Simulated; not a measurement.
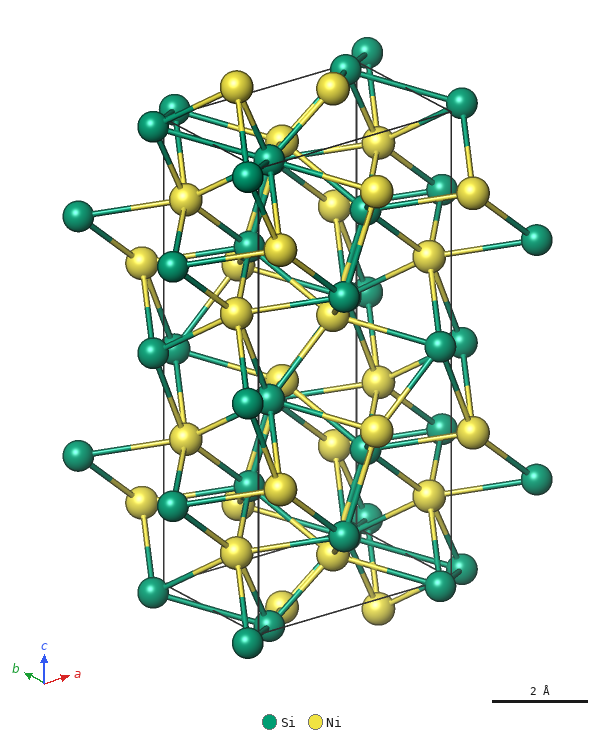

An orthographic ball-and-stick view of the structure, from a general direction. Thin lines show the conventional unit cell, with boundary atoms drawn in all their periodic places. Every bond is drawn to its end, so some atoms lie outside the box.

SiNi, space group P2_1/m (No. 11), a = 5.09 Å, b = 3.36 Å, c = 10.76 Å, α = 90.00°, β = 90.00°, γ = 90.00°.

Computed with an electronic-structure code, DFT PBEsol, scalar-relativistic, plane waves, PAW. Settings: 420 eV cutoff, k-points about 0.16 Å⁻¹ apart, Gaussian smearing of 0.15 eV, no spin polarisation (a spin-restricted run, not always the ground state).

Question: Is the electronic structure metallic or gapped?

Answer: No gap: in this calculation bands cross the Fermi level.

Question: State the hydrostatic pressure.

Answer: The computed pressure is 7.8 GPa (compressed: it would expand). The stress isn't hydrostatic: its largest component is 13.0 GPa in size.

Starting structure: a measured structure from the Crystallography Open Database. The crystal was then opened or pressed together across a cut. An electronic-structure calculation with the program was run on it.

At this level of theory the run's own cell isn't at rest (compressed, at 8 GPa and forces up to 3.0 eV/Å), so its distances can differ from those at equilibrium, the more so the softer the solid.

The PBEsol single point behind this (16 atoms in its input) took 43 s of wall time on 2 threads of Intel Xeon 6975P-C (Granite Rapids), with a peak memory of 1.7 GiB. The command was `dft run input.yaml --threads 2 --pin off --max-ram 5120MiB --backend cpu --events-out ev --progress --plain --runs-dir out`. The host was shared, so the time is rough. The program was a development build.
